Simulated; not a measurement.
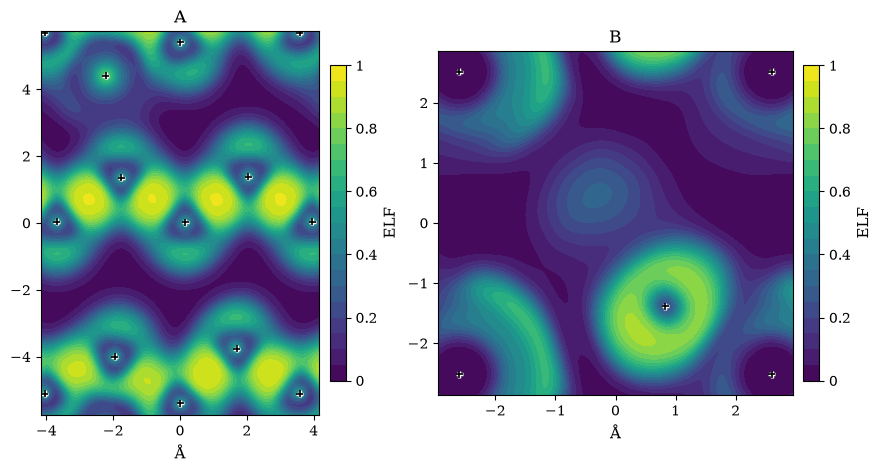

The ELF of 2 systems, each on a plane through atoms (crosses mark nuclei in the plane).

These are results of DFT LDA, scalar-relativistic, plane waves, PAW, not measurements.

System 1: Si16Ni (cell with a defect), the (011̄) plane of the calculation cell. The program warned that a starting moment wasn't kept; spin-polarised, but the moments vanished.

```cif
data_structure
_symmetry_space_group_name_H-M 'P 1'
_symmetry_Int_Tables_number 1
_cell_length_a 7.6395
_cell_length_b 7.6395
_cell_length_c 7.6395
_cell_angle_alpha 60.000
_cell_angle_beta 60.000
_cell_angle_gamma 60.000
_cell_volume 315.27
loop_
_atom_site_label
_atom_site_type_symbol
_atom_site_fract_x
_atom_site_fract_y
_atom_site_fract_z
_atom_site_occupancy
Si1 Si 0.12876 0.11642 0.11581 1
Si2 Si 0.12886 0.63990 0.11595 1
Si3 Si 0.57075 0.14318 0.14385 1
Si4 Si 0.64598 0.61855 0.11786 1
Si5 Si 0.12916 0.11514 0.64182 1
Si6 Si 0.14247 0.61993 0.61895 1
Si7 Si 0.64632 0.11821 0.61854 1
Si8 Si 0.64643 0.61805 0.61852 1
Si9 Si 0.27133 0.74264 0.24446 1
Si10 Si 0.19943 0.26657 0.26841 1
Si11 Si 0.74396 0.76690 0.24508 1
Si12 Si 0.74396 0.24501 0.24505 1
Si13 Si 0.27185 0.74157 0.74236 1
Si14 Si 0.27175 0.24556 0.74228 1
Si15 Si 0.76813 0.74447 0.74410 1
Si16 Si 0.74428 0.24452 0.76787 1
Ni1 Ni 0.93040 0.02269 0.02482 1
```

System 2: SnO, the (100) plane of the conventional cell. Space group Pmn2₁; a cell that goes back to a database of computed crystals (as listed there, or changed since), not necessarily the ambient phase; not relaxed (largest force 0.8 eV/Å); computed pressure about −3 GPa in this cell.

Match each panel to its system.

Panel A is system 1, Si16Ni: the plane holds Si and Ni. Si–Ni (2.24 Å): the ELF peaks at about 0.55 in the valence shell of Si, 0.9 Å from its nucleus, and is about 0.40 at the midpoint. Panel B is system 2, SnO: the plane holds Sn and O. Sn–O (2.10 Å): the ELF peaks at about 0.80 in the valence shell of O, 0.6 Å from its nucleus, and is about 0.25 at the midpoint (no localised pair shows between them).

Wall times: LDA single point (4 atoms), 26 s on one thread; LDA relaxation (17 atoms), 3 min on 4 threads. They ran on Arm Neoverse V1. Launch command of the longer: `dft run input.yaml --threads 4 --pin off --max-ram 10240MiB --backend cpu --events-out ev --progress --plain --runs-dir out`. The times give a sense of scale, and aren't a controlled comparison. The hosts were shared, so the times are rough. The program was a development build.
